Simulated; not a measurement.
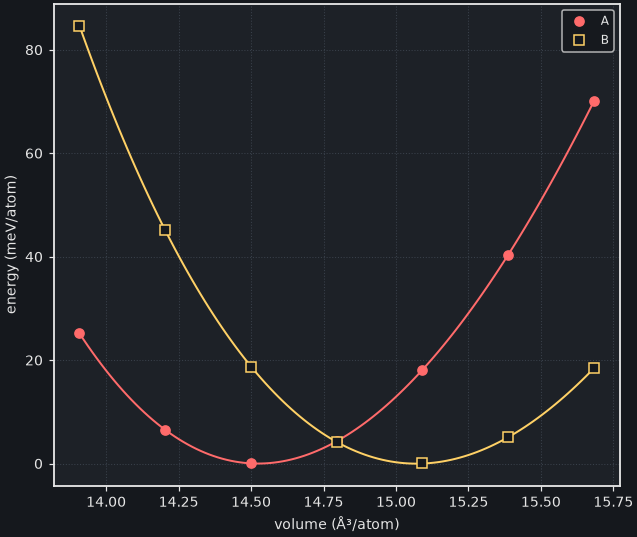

The figure compares two calculations of the energy against volume, each curve from its own zero. The first is for TiPt₃, space group Pm-3m (No. 221).

The cell holds 4 atoms.

Computed with an electronic-structure code: all-electron LAPW DFT, no spin polarisation; energies at scaled volumes of the given cell, shape and fractions fixed, counted from the fit's minimum, third-order Birch-Murnaghan fit. Level: r2SCAN.

k mesh 7×7×7; occupations Fermi–Dirac; smearing width 0.05 eV; potentials all electron LAPW, scalar relativistic; program settings basis error eV/atom 0.002.

In the second, the level changes from r2SCAN to LDA.

Which of A and B is the second calculation, and what did the change do?

A. The equilibrium volume falls from 15.07 to 14.52 Å³/atom (−3.6 %) and the bulk modulus rises from 258 to 283 GPa (+10 %).

For both, limits of the calculation: spin-orbit coupling left out, heavy elements.

V0 and the bulk modulus come from third-order Birch–Murnaghan fits.

Wall times with 4 atoms in the input: LDA equation of state, 2.8 min; r2SCAN equation of state, 3 min. They ran on 2 threads of Arm Neoverse V2. Each time covers all that its run computed. The hosts were shared, so the times are rough. The program was a development build.
